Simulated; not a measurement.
```xyz
12
Lattice="2.4968 -4.3246 0.0000 7.4904 4.3246 0.0000 0.0000 0.0000 4.1153" Properties=species:S:1:pos:R:3 pbc="T T T"
Fe    2.4968    0.0000    0.0000
Fe    7.4904    0.0000    0.0000
Fe    3.7452   -2.1623    0.0000
Fe    6.2420    2.1623    0.0000
Fe    1.2484   -2.1623    0.0000
Fe    3.7452    2.1623    0.0000
Ge    0.0000    0.0000    0.0000
Ge    4.9936    0.0000    0.0000
Ge    2.4968   -1.4415    2.0576
Ge    4.9936    2.8831    2.0576
Ge    2.4968    1.4415    2.0576
Ge    7.4903    1.4415    2.0576
```

Space group P6/mmm (the run itself found Cmmm); a cell that goes back to a database of computed crystals (as listed there, or changed since), not necessarily the ambient phase; started from the FeGe prototype, which need not be the ambient phase; computed pressure about −2 GPa in this cell; the SCF solution may not be the lowest one; the program warned that another magnetic order may lie lower; spin-polarised.

Computed with DFT r2SCAN, scalar-relativistic, plane waves, PAW.

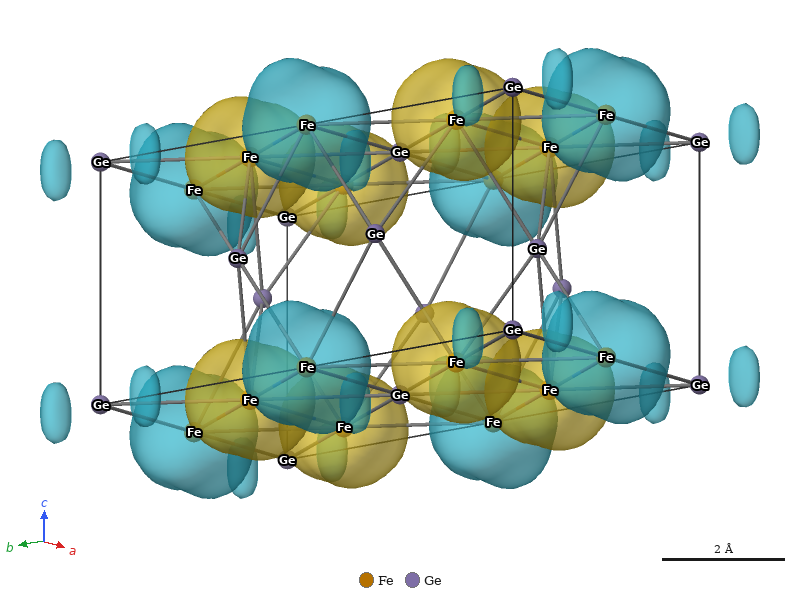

FeGe. Isosurfaces of the spin density at +0.04 (yellow) and −0.04 e/Å³ (cyan), seen at an oblique angle. Sticks mark near contacts.

Core electrons are frozen (PAW), and the valence fields are smoothed inside the atomic spheres.

### Where is the spin, and how is it ordered?

The largest spin moments sit on Fe: +1.8 μB (×4) and −2.4 μB (×2) in one cell of 12 atoms: ferrimagnetic (opposed moments on unlike sites) in this solution. The cell of the calculation (6 atoms) carries 1.1 μB of net spin moment.

Cost: the r2SCAN single point behind this (6 atoms in its input) needed 3.5 min on 4 threads of Arm Neoverse N1, with a peak memory of 1.4 GiB. Command: `dft run input.yaml --threads 4 --pin off --max-ram 7168MiB --backend cpu --events-out ev --progress --plain --runs-dir out`. The host was shared, so the time is rough. The program was a development build.
